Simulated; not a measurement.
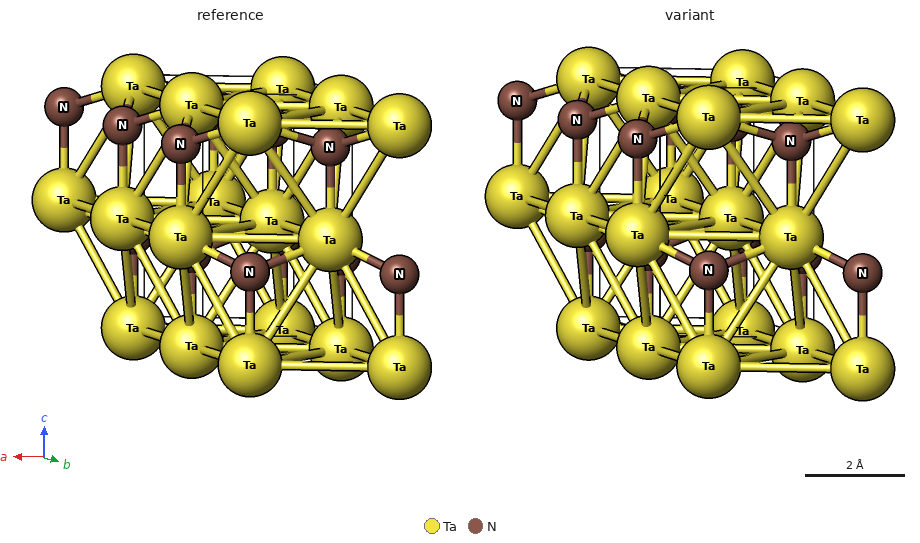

Left: a symmetric starting cell of TaN. Right: the same structure after one change, at the same scale. The picture is a ball-and-stick view of the cell of the calculation, repeated 2 × 3 × 1 with one cell outlined, seen from a free direction.

Method: DFT r2SCAN, scalar-relativistic, plane waves, PAW. (plane-wave cutoff 500 eV; k-point mesh 15 × 15 × 8; occupations gaussian; smearing width 0.1 eV; no spin polarisation)

What was changed?

All lengths are scaled by +3.0 % (volume +9.2 %), the atoms keeping their fractional coordinates. No relaxation follows. The starting cell wasn't computed here and needn't be at equilibrium, so the pressure needn't be due to the change alone.

And its effect?

The pressure is 78.2 GPa (not all of it need come from the change, since the unchanged cell can be under pressure at this level too). The principal stresses (compression positive) are 68.0 GPa along c and 83.3 GPa across it. The largest forces, 2.2 eV/Å, act on Ta and N. Near-neighbour distances before and after: Ta–Ta 3.050 → 3.141 Å, Ta–Ta 3.033 → 3.124 Å, N–Ta 1.902 → 1.959 Å, N–Ta 1.850 → 1.905 Å. The space group stays P6_3mc (No. 186).

Run time: the r2SCAN single point behind this (4 atoms in its input) took 23 s (wall time) on one thread (processor not recorded). The program was a development build.
